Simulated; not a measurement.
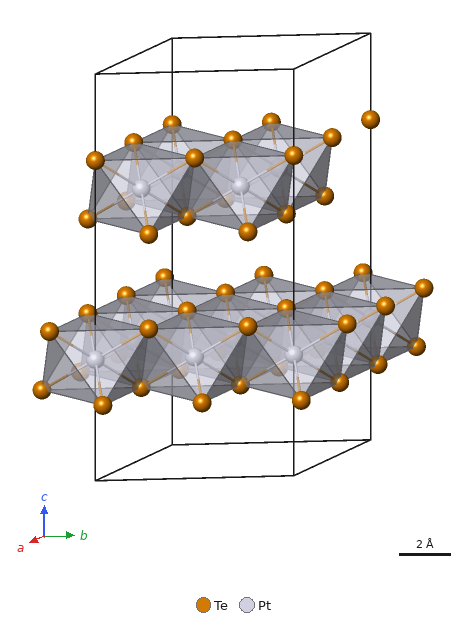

Fig. 1: The input geometry (polyhedral view of the 2 × 2 repeat of the cell, with the vacuum cut short, seen slightly off an axis; polyhedra are completed across the faces of the cell).

Run report: PtTe$_{2}$, single-point calculation

PtTe$_{2}$ (slab, 6 atoms in the cell), computed with DFT PBE+D3(BJ), scalar-relativistic, plane waves, PAW, PAW set soft_1, no spin polarisation.

The structure derives from an entry of the Crystallography Open Database.

**Output**
```
Engine: dft, aarch64-unknown-linux-gnu
Pseudopotentials: kind: paw
Pseudopotential: Te, paw, valence charge 16, recommended cutoff 420 eV (normal), [file]
Pseudopotential: Pt, paw, valence charge 18, recommended cutoff 420 eV (normal), [file]
Functional definition: PBE
  parameter kappa = 0.804
  parameter beta = 0.06672455060314922
  exchange = pbe_x(kappa = kappa, mu = beta*pi^2/3)
  correlation = pbe_c(beta = beta)
Crystal: 6 atoms, lattice volume = 316.313 Å³
Basis set: ecut = 420 eV, 6269 PW (Γ), exchange–correlation on 54×54×320 points (8 copies of the dense FFT grid, shifted against one another)
Bands: 60, of which v1, the nominal top of the filled ones, is band 50 counted from 1 (49 counted from 0)
Symmetry: 6 space group operations
k-points: 12 of 81 (time reversal used)
Non-local potential: Te, projectors of the file, l = 0: 2, l = 1: 2, l = 2: 2, l = 3: 1
Non-local potential: Pt, projectors of the file, l = 0: 3, l = 1: 2, l = 2: 2, l = 3: 1
PAW form: soft (Blöchl's): semilocal exchange-correlation on the pseudo side does not see the compensation charge
PAW one-centre angular grid: Te, 590 points (default); XC on 64 Gauss nodes
PAW one-centre angular grid: Pt, 590 points (default); XC on 64 Gauss nodes
Initial density: superposition of atomic densities (neutral atoms: chi_scale 0, normalization atom)
Initial wavefunctions: pseudopotential atomic-orbital guess
Functional: x = pbe(κ = 0.804, μ = 0.2195149727645171), c = pbe(β = 0.06672455060314922)
SCF iter   1: F=—  HF=-52974.981253 eV  |F-HF|=—  |Δ(HF+E_count)|=         —  Δρ=3.98e-2  dr2=4.63e0  ethr=3.10e-3  p=0.000 e·Å  D=2.82e-6 V/Å  ΔV_dip=-0.00 eV  dr2_dipole=7.24e-8  V_vac-E_F(+/−)=4.49/4.49 eV  ⟨swp⟩=10.3  Hψ=3182  notcnv=0  defer=5
efield: sawtooth ramp at fractional position 0.8791 (placed from the atoms, in the widest stretch of the axis that holds none; the zero of the levels goes with the place), width 0.0400; the density the first Hamiltonian is built on has a dipole p = 0.000 e·Å; the dipole correction subtracts the counter field D = 2.82e-6 V/Å, which shifts the + side's vacuum level by -0.00 eV against the − side's; the planar-averaged density in the ramp window peaks in size at 4.4e-6 e/Å³
preconditioner: auto → Resta (q_TF=auto, 2.252 Å⁻¹)  ε∞=3.7  [insulator: Δε(μ)=0.658 eV  Ē_g=8.407 eV  σ=0.050 eV  W_gap=1.00  n_scr=70 (ndim 8)  ℏωp=13.8 eV  f_vac=0.465  D(μ)=0.00/eV (n_scr^D=0)  ε∞_Penn≈3.7  vacuum switching on, ρ_ref=5.1e-3 e/Å³]
SCF iter   2: F=—  HF=-52974.375630 eV  |F-HF|=—  |Δ(HF+E_count)|=   6.06e-1  Δρ=1.59e-2  dr2=1.57e0  ethr=3.10e-3  p=-0.000 e·Å  D=-2.74e-5 V/Å  ΔV_dip=0.00 eV  dr2_dipole=4.64e-7  V_vac-E_F(+/−)=4.77/4.77 eV  ⟨swp⟩=3.0  Hψ=1512  notcnv=0  defer=64
SCF iter   3: F=—  HF=-52974.145226 eV  |F-HF|=—  |Δ(HF+E_count)|=   2.30e-1  Δρ=9.71e-3  dr2=2.01e-1  ethr=1.57e-3  p=0.000 e·Å  D=3.18e-5 V/Å  ΔV_dip=-0.00 eV  dr2_dipole=1.67e-7  V_vac-E_F(+/−)=4.53/4.53 eV  ⟨swp⟩=2.7  Hψ=971  notcnv=0  defer=62
SCF iter   4: F=—  HF=-52974.118317 eV  |F-HF|=—  |Δ(HF+E_count)|=   2.69e-2  Δρ=1.32e-3  dr2=2.93e-2  ethr=2.01e-4  p=-0.000 e·Å  D=-2.10e-4 V/Å  ΔV_dip=0.00 eV  dr2_dipole=1.11e-5  V_vac-E_F(+/−)=4.38/4.38 eV  ⟨swp⟩=2.7  Hψ=1010  notcnv=0  defer=58
SCF iter   5: F=—  HF=-52974.117836 eV  |F-HF|=—  |Δ(HF+E_count)|=   4.81e-4  Δρ=8.04e-4  dr2=1.62e-2  ethr=2.93e-5  p=0.000 e·Å  D=2.19e-4 V/Å  ΔV_dip=-0.01 eV  dr2_dipole=1.46e-5  V_vac-E_F(+/−)=4.30/4.31 eV  ⟨swp⟩=2.0  Hψ=877  notcnv=0  defer=58
SCF iter   6: F=—  HF=-52974.117441 eV  |F-HF|=—  |Δ(HF+E_count)|=   3.95e-4  Δρ=3.40e-4  dr2=1.81e-3  ethr=1.62e-5  p=-0.000 e·Å  D=-1.04e-4 V/Å  ΔV_dip=0.00 eV  dr2_dipole=3.19e-6  V_vac-E_F(+/−)=4.32/4.32 eV  ⟨swp⟩=1.7  Hψ=684  notcnv=0  defer=58
SCF iter   7: F=—  HF=-52974.117589 eV  |F-HF|=—  |Δ(HF+E_count)|=   1.48e-4  Δρ=1.45e-4  dr2=3.82e-4  ethr=1.81e-6  p=0.001 e·Å  D=6.24e-4 V/Å  ΔV_dip=-0.01 eV  dr2_dipole=1.13e-4  V_vac-E_F(+/−)=4.31/4.32 eV  ⟨swp⟩=2.0  Hψ=926  notcnv=0  defer=58
SCF iter   8: F=—  HF=-52974.117628 eV  |F-HF|=—  |Δ(HF+E_count)|=   3.91e-5  Δρ=1.08e-4  dr2=2.96e-4  ethr=3.82e-7  p=-0.001 e·Å  D=-7.83e-4 V/Å  ΔV_dip=0.02 eV  dr2_dipole=1.76e-4  V_vac-E_F(+/−)=4.32/4.31 eV  ⟨swp⟩=2.0  Hψ=778  notcnv=0  defer=58
SCF iter   9: F=—  HF=-52974.117611 eV  |F-HF|=—  |Δ(HF+E_count)|=   1.74e-5  Δρ=3.14e-5  dr2=1.77e-5  ethr=2.96e-7  p=-0.000 e·Å  D=-1.81e-4 V/Å  ΔV_dip=0.00 eV  dr2_dipole=9.58e-6  V_vac-E_F(+/−)=4.32/4.31 eV  ⟨swp⟩=1.8  Hψ=692  notcnv=0  defer=58
SCF iter  10: F=—  HF=-52974.117674 eV  |F-HF|=—  |Δ(HF+E_count)|=   6.27e-5  Δρ=9.51e-6  dr2=9.26e-7  ethr=1.77e-8  p=-0.000 e·Å  D=-3.54e-5 V/Å  ΔV_dip=0.00 eV  dr2_dipole=3.37e-7  V_vac-E_F(+/−)=4.31/4.31 eV  ⟨swp⟩=2.0  Hψ=911  notcnv=0  defer=58
SCF iter  11: F=—  HF=-52974.117674 eV  |F-HF|=—  |Δ(HF+E_count)|=   8.09e-7  Δρ=1.05e-5  dr2=7.18e-7  ethr=9.26e-10  p=0.000 e·Å  D=3.00e-6 V/Å  ΔV_dip=-0.00 eV  dr2_dipole=3.74e-10  V_vac-E_F(+/−)=4.31/4.31 eV  ⟨swp⟩=2.2  Hψ=929  notcnv=0  defer=58
SCF iter  12: F=-52974.117674 eV  HF=-52974.117674 eV  |F-HF|=7.47e-9  |Δ(HF+E_count)|=   2.75e-8  Δρ=2.55e-6  dr2=4.25e-8  ethr=1.00e-10  p=0.000 e·Å  D=3.35e-7 V/Å  ΔV_dip=-0.00 eV  dr2_dipole=2.36e-11  V_vac-E_F(+/−)=4.31/4.31 eV  ⟨swp⟩=13.9  Hψ=3676  notcnv=0
SCF 1 converged in 12 iterations: F = -52974.117674 eV  dr2 = 4.25e-8
  greatest PAW one-centre occupation: 1.000 electrons in one spin orbital (limit 2), on the Pt atom at site 1 (counted from 0), in its partial waves of l = 0
```

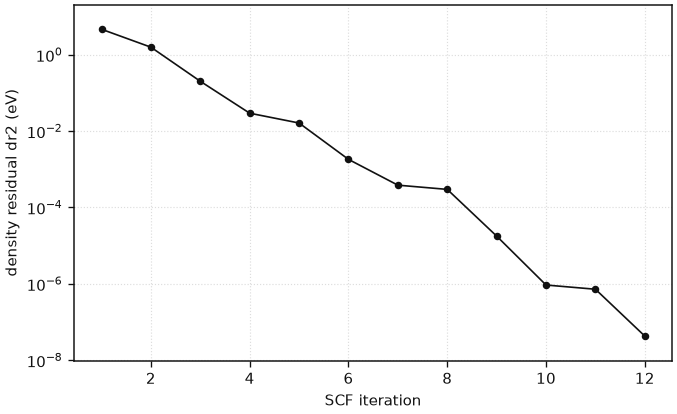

Fig. 2: Convergence of the self-consistent field: density residual dr2 against the SCF iteration. The residual falls at every step.

```
SCF converged after 12 iterations
Free energy (F): -52974.117674 eV
Harris-Foulkes:  -52974.117674 eV  (|F-HF|=7.47e-9)
Internal energy: -52974.117674 eV  (E = F + TS)
E sigma→0 (E₀):  -52974.117674 eV
Entropy (-TS):   -0.000000 eV (-0.000 meV/atom)
Fermi energy:    4.061542 eV
Dipole field:    D = 0.000006 V/Å  (p = 0.000010 e·Å, saw-weighted, corrected)
Work function:   Φ+ = 4.3125 eV   Φ− = 4.3126 eV
Levels:          The Fermi level and band energies are counted from a zero that moves with the ramp; work functions are not
--- Per-component energies (eV) ---
  E_band       = -2351.424716
  E_kinetic    = 1882.950515
  E_local      = -69955.520512  (includes V_loc(G=0)·N_el)
  E_nonlocal   = 668.884919
  E_hartree    = 34110.866510
  E_xc         = -954.843776
  E_vxc        = -950.789476  (∫ρ·V_xc dr)
  E_paw        = -37652.362411  (= ΣΔE_a)
  E_vpaw       = -2218.671165  (= ΣTr[D̂ρ^β])
  E_aug_tail   = 0.002511  (compensation charges beyond the density's cutoff)
  E_efield     = 0.000000  (sawtooth field / dipole correction)
  E_vefield    = 0.000000  (∫n·V_field dr)
  E_ewald      = 18928.273204
  E_disp       = -2.368634  (pairwise vdW)
  E_smearing   = -0.000000  (= −TS)
  E_closure    = 0.000000  (closes the sum)
  Σ components = -52974.117674   (vs F -52974.117674, Δ=0.00e0)
--- Forces (eV/Å), atoms counted from 1 ---
  atom   1  Te     0.00000000     0.00000000     0.00801149
  atom   2  Pt    -0.00000000    -0.00000000     0.02180184
  atom   3  Te     0.00000000     0.00000000    -0.00745043
  atom   4  Te    -0.00000000     0.00000000     0.00741344
  atom   5  Pt     0.00000000     0.00000000    -0.02178290
  atom   6  Te    -0.00000000    -0.00000000    -0.00799133
  max |Σ_I F_I| component: 2.12e-6 eV/Å
--- Band table (eV; the first three rows and the last of 12) ---
  k-point 0: bands = ["-95.2163", "-95.2162", "-49.3739", "-49.3739", "-49.3738", "-49.3738", "-49.3371", "-49.3370", "-33.2645", "-33.2645", "-33.2644", "-33.2644", "-33.2476", "-33.2476", "-33.2476", "-33.2476", "-33.2445", "-33.2445", "-33.2439", "-33.2439", "-33.2368", "-33.2337", "-33.2150", "-33.2150", "-33.2150", "-33.2150", "-33.2038", "-33.2038", "-9.2927", "-9.2328", "-7.3960", "-7.2483", "-1.7555", "-1.4324", "-1.4324", "-1.4260", "-1.4260", "-1.3886", "0.2897", "0.2897", "0.2902", "0.2902", "1.4126", "1.8015", "2.5231", "3.5289", "3.6489", "3.6489", "3.7372", "3.7372", "5.9755", "5.9755", "6.1098", "6.1098", "7.4842", "7.7046", "7.8560", "8.3009", "8.4541", "9.3399"]
  k-point 1: bands = ["-95.2163", "-95.2162", "-49.3744", "-49.3742", "-49.3740", "-49.3739", "-49.3370", "-49.3369", "-33.2645", "-33.2644", "-33.2640", "-33.2640", "-33.2478", "-33.2478", "-33.2473", "-33.2472", "-33.2443", "-33.2443", "-33.2437", "-33.2437", "-33.2365", "-33.2334", "-33.2153", "-33.2153", "-33.2150", "-33.2150", "-33.2036", "-33.2035", "-9.1578", "-9.0966", "-7.3826", "-7.2416", "-1.6578", "-1.4701", "-1.4612", "-1.3690", "-1.3621", "-1.2637", "0.1661", "0.1688", "0.2309", "0.2331", "1.2549", "1.5462", "2.6544", "3.1980", "3.2804", "3.5344", "3.6191", "3.8087", "5.1222", "5.2737", "5.7836", "5.9205", "7.7986", "8.0151", "8.4884", "8.6920", "8.8870", "9.2014"]
  k-point 2: bands = ["-95.2163", "-95.2161", "-49.3755", "-49.3754", "-49.3743", "-49.3742", "-49.3369", "-49.3368", "-33.2645", "-33.2644", "-33.2628", "-33.2628", "-33.2481", "-33.2480", "-33.2465", "-33.2464", "-33.2442", "-33.2436", "-33.2436", "-33.2431", "-33.2359", "-33.2328", "-33.2158", "-33.2158", "-33.2151", "-33.2151", "-33.2028", "-33.2028", "-8.7769", "-8.7116", "-7.3555", "-7.2319", "-1.6204", "-1.4959", "-1.2661", "-1.2201", "-1.2118", "-0.9752", "-0.3464", "-0.3221", "0.1500", "0.1552", "0.8846", "1.0178", "2.3791", "2.6542", "2.9767", "3.0943", "3.1682", "3.5918", "4.2465", "4.7381", "5.5808", "5.7338", "7.7343", "7.9349", "8.3260", "8.5262", "9.5647", "9.6042"]
  k-point 11: bands = ["-95.2162", "-95.2161", "-49.3767", "-49.3767", "-49.3766", "-49.3766", "-49.3367", "-49.3366", "-33.2623", "-33.2623", "-33.2621", "-33.2621", "-33.2455", "-33.2455", "-33.2455", "-33.2454", "-33.2446", "-33.2446", "-33.2439", "-33.2439", "-33.2347", "-33.2317", "-33.2156", "-33.2156", "-33.2155", "-33.2154", "-33.2011", "-33.2011", "-7.4568", "-7.3364", "-7.3364", "-7.2893", "-1.9901", "-1.9900", "-1.3816", "-1.3815", "-1.3780", "-1.3596", "-0.3253", "-0.0578", "-0.0577", "0.1082", "0.5327", "0.5328", "1.0481", "1.0481", "1.7273", "1.9812", "1.9812", "2.2191", "4.4719", "4.6549", "4.6550", "4.9725", "7.9353", "7.9354", "10.0253", "10.0708", "10.0708", "10.6187"]
```

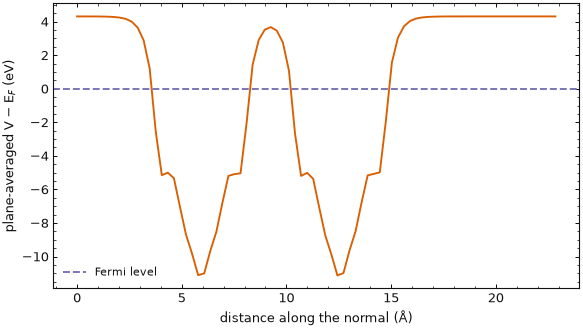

Fig. 3: Plane average of the electrostatic potential energy of an electron across the cell, from the Fermi level. The vacuum level lies 4.31 eV above the Fermi level.

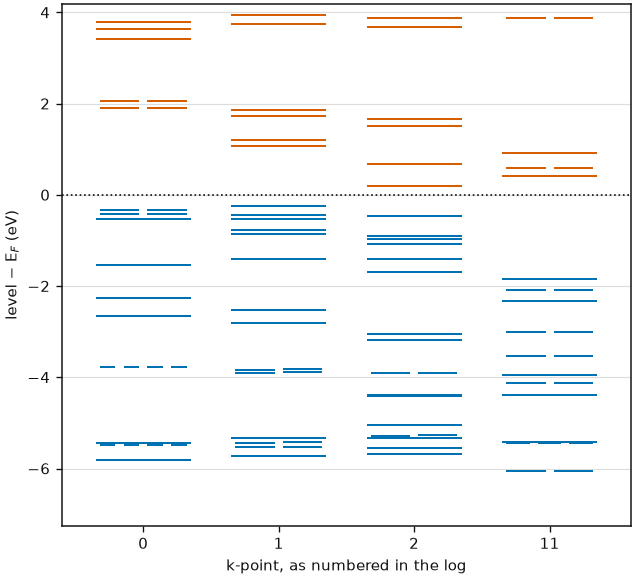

Fig. 4: Kohn–Sham levels near the Fermi level (dotted) at the few k-points that the log prints; levels within 0.02 eV of each other stand side by side. Among these points the highest filled and lowest empty levels are 0.44 eV apart; the gap on the full mesh, 0.36 eV, has an edge at a point that isn't printed.

The run was set up as follows.

**The input**
```yaml
crystal:
  lattice:
    - [3.9734935633, 0.0, 0.0]
    - [-1.9867467817, 3.4411463676, 0.0]
    - [0.0, 0.0, 23.1334675916]
  atoms:
    - { symbol: Te, position: [0.6666666667, 0.3333333333, 0.1945233667] }
    - { symbol: Pt, position: [0.0, 0.0, 0.2554034269] }
    - { symbol: Te, position: [0.3333333333, 0.6666666667, 0.316283487] }
    - { symbol: Te, position: [0.3333333333, 0.6666666667, 0.4818444858] }
    - { symbol: Pt, position: [-0.3333333333, 0.3333333333, 0.5427245459] }
    - { symbol: Te, position: [0.0, 1.0, 0.603604606] }
basis:
  ecutwfc: 420
kpoints:
  mp_grid: { grid: [9, 9, 1] }
hamiltonian:
  xc: pbe
  pseudopotentials: { kind: paw, paw: { folder: soft_1 } }
  dispersion: d3bj
scf:
  occupations: { method: gaussian, width: 0.05 }
output:
  forces: true
  eigenvalues: true
efield:
  axis: 3
  dipole_correction: true
  ramp_width: 0.04
```

Launched with:
```bash
dft run input.yaml --threads 1 --pin off --max-ram 3072MiB --backend cpu --events-out ev --progress --plain --runs-dir out
```

**Key numbers**

```tsv
quantity	value
outcome	converged
electrons treated	100
free energy	−52974.1177 eV
vacuum level above the Fermi level, top face	4.31 eV
vacuum level above the Fermi level, bottom face	4.31 eV
Fermi energy	4.062 eV
gap on the k-point mesh	0.36 eV
work function (upper face)	4.31 eV
largest force (length of the vector)	0.022 eV/Å
hardware	1 thread of Arm Neoverse V1, 24 GiB of memory available, shared host
wall time	29 s
peak memory	0.53 GiB
```

**Remarks**

Spin–orbit coupling is left out, which matters for Pt.
